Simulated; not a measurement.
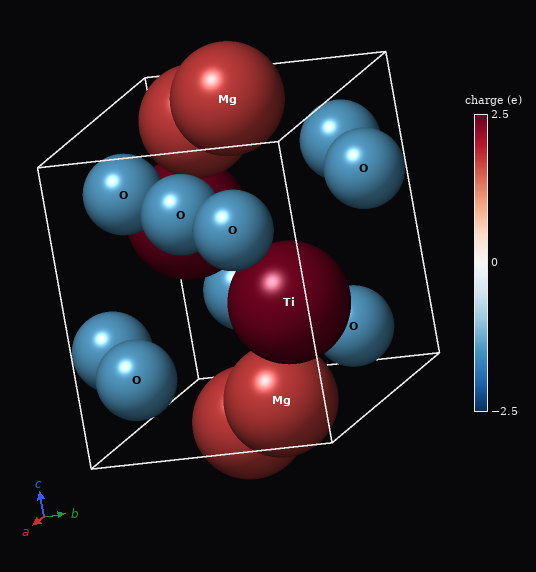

Spheres-only drawing of the structure, looking slightly off an axis. Lines trace the edges of the cell (the run's own, in a reduced setting). The atoms of this MgTiO3 cell are coloured by their Bader charge.

All computed values are from DFT, PAW plane waves, PBE+U. Settings: a kinetic-energy cutoff of 420 eV, k-points about 0.25 Å⁻¹ apart, Fermi-Dirac smearing of 0.1 eV, U_eff = 6.05 eV on Ti d, no spin polarisation. The pressure of the cell is 16 GPa.

### Which way does the charge move?

Most positive: Ti; most negative: O. Charges: about Mg +1.7 e; Ti +2.4 e; O -1.4 e. The transfer is large, as in an ionic solid.

The geometry is that of a structure as deposited in the Crystallography Open Database, scaled to 96.7 % of the listed volume, without relaxation. An electronic-structure calculation with the program was run on it.

At this level of theory the cell isn't at rest (compressed, at 16 GPa and force components up to 0.7 eV/Å), so its distances can differ from those at equilibrium, the more so the softer the solid.

Run time: the run behind this (10 atoms in its input) took 2.1 min (wall time) on one thread (processor not recorded). The program was a development build.
